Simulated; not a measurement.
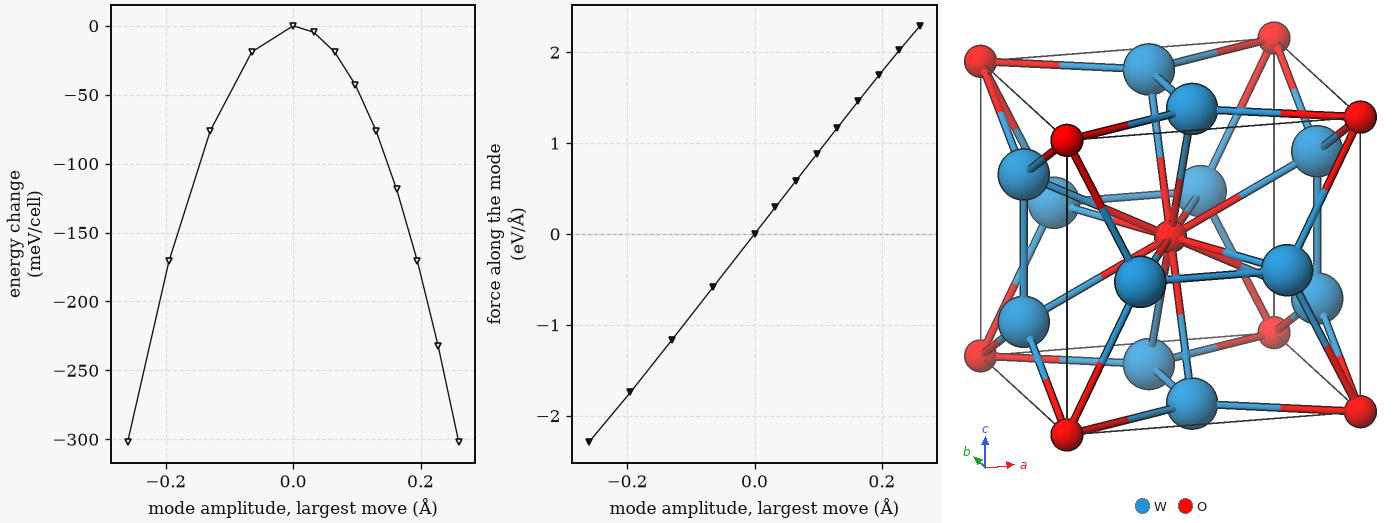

Caption: Energy change and force along the mode against mode amplitude for W₃O, space group Pm-3n (No. 223). The cell is drawn beside the plot.

The points at mode amplitude −0.195, −0.065, 0.13 and 0.26 follow from computed ones by symmetry.

The energy falls on both sides, so the starting structure is a maximum along this path and is unstable to this distortion. The energy change is −302.1 meV/cell at mode amplitude −0.2600 Å and −302.1 meV/cell at 0.2600 Å; the lowest computed point is at mode amplitude −0.2600 Å (−302.1 meV/cell), at the edge of the range, so the minimum may lie beyond it; the curve passes over a maximum at 0.0000 Å (0.0 meV/cell). The force along the mode rises from −2.29 eV/Å at mode amplitude −0.2600 Å to 2.29 eV/Å at 0.2600 Å, and changes sign near 0.000 Å. The harmonic force constant k (E = k x²/2 near the start) is −8.99 eV/Å². The phonon wavenumber is −272 cm⁻¹.

Method: a normal mode of the cell frozen into a crystal at growing amplitude, by plane-wave density functional theory with PAW datasets, free energies less that of the undisturbed cell; scalar-relativistic. Level: PBE, no spin polarisation.

| setting | value |
| --- | --- |
| wave cutoff | 420 eV |
| k mesh | 8×8×8 |
| occupations | Gaussian |
| smearing width | 0.15 eV |
| k shift | (0, 0, 0) (mesh steps) |
| start | relaxed |

Structure:
```xyz
8
Lattice="4.8845 0.0000 0.0000 0.0000 4.8845 0.0000 0.0000 0.0000 4.8845" Properties=species:S:1:pos:R:3 pbc="T T T"
W     2.4423    3.6634    0.0000
W     0.0000    2.4423    3.6634
W     1.2211    0.0000    2.4423
W     2.4423    1.2211    0.0000
W     0.0000    2.4423    1.2211
W     3.6634    0.0000    2.4423
O     2.4423    2.4423    2.4423
O     0.0000    0.0000    0.0000
```

Displacement pattern for amplitude 1 (x, y, z for each atom, in the order of the cell):
```tsv
atom	x	y	z
W1	0.00	-0.02	0.00
W2	0.00	-0.03	0.00
W3	0.00	-0.03	0.00
W4	0.00	-0.02	0.00
W5	0.00	-0.03	0.00
W6	0.00	-0.03	0.00
O7	0.00	1.00	0.00
O8	0.00	1.00	0.00
```

Keep in mind: no spin polarisation, a magnetic state may lie lower.

Cost: 9 of the runs behind this (PBE single point; inputs of 8 atoms) took 20 to 49 s of wall time each (median 35 s), on 2 threads of AMD EPYC (Zen 3) or Intel Xeon at 2.5 GHz (Skylake/Cascade Lake). Launch command: `dft run input.yaml --threads 2 --pin off --max-ram 5120MiB --backend cpu --events-out ev --progress --plain --runs-dir out`. The hosts were shared, so the times are rough. The program was a development build.
